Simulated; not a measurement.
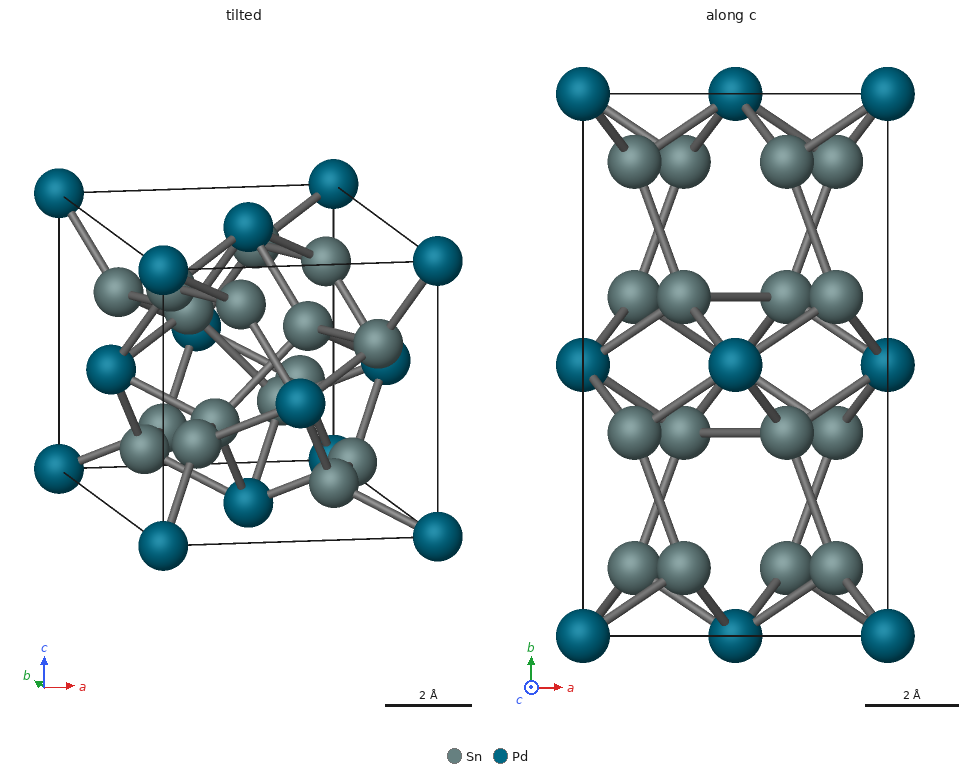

Ball-and-stick drawing of the structure, looking slightly off an axis and along the c axis. The conventional unit cell is outlined; an atom on or near a face, edge or corner is repeated at each equivalent position.

Sn4Pd, space group Ccce (No. 68), a = 6.556 Å, b = 11.660 Å, c = 6.520 Å, α = 90.00°, β = 90.00°, γ = 90.00°. It goes back to a structure as deposited in the Crystallography Open Database. Earlier steps of the study may have refined or changed the cell and positions. An electronic-structure calculation with the program was run on it.

This one geometry was computed with an electronic-structure code (DFT, plane waves, PAW) at three levels of theory: PBE, LDA and r2SCAN.

### Which level gives the highest pressure at this volume, and what does that say about its equilibrium volume?

Highest: PBE (0.0 GPa), which points to the largest equilibrium volume. Lowest, with the smallest volume: LDA (-5.4 GPa). Levels within 0.5 GPa of each other can't be told apart.

### How does the band gap change with the level of theory?

All levels give a metal.

### Collect the results in a table.

| level | cutoff (eV) | k-mesh of the run's cell | gap (eV) | pressure (GPa) |
| --- | --- | --- | --- | --- |
| PBE | 420 | 6×6×6 | metal | 0.0 |
| LDA | 420 | 6×6×6 | metal | -5.4 |
| r2SCAN | 500 | 6×6×6 | metal | -2.1 |

Gaps are taken on the k-mesh, the band path or extra points of each run.

Wall times with 10 atoms in the input: PBE single point, 3.7 min; LDA single point, 3.8 min; r2SCAN single point, 6 min. They ran on 2 threads of Arm Neoverse V1. Launch command: `dft run input.yaml --threads 2 --pin off --max-ram 5120MiB --backend cpu --events-out ev --progress --plain --runs-dir out`. The times give a sense of scale, and aren't a controlled comparison. The hosts were shared, and the program was a development build.
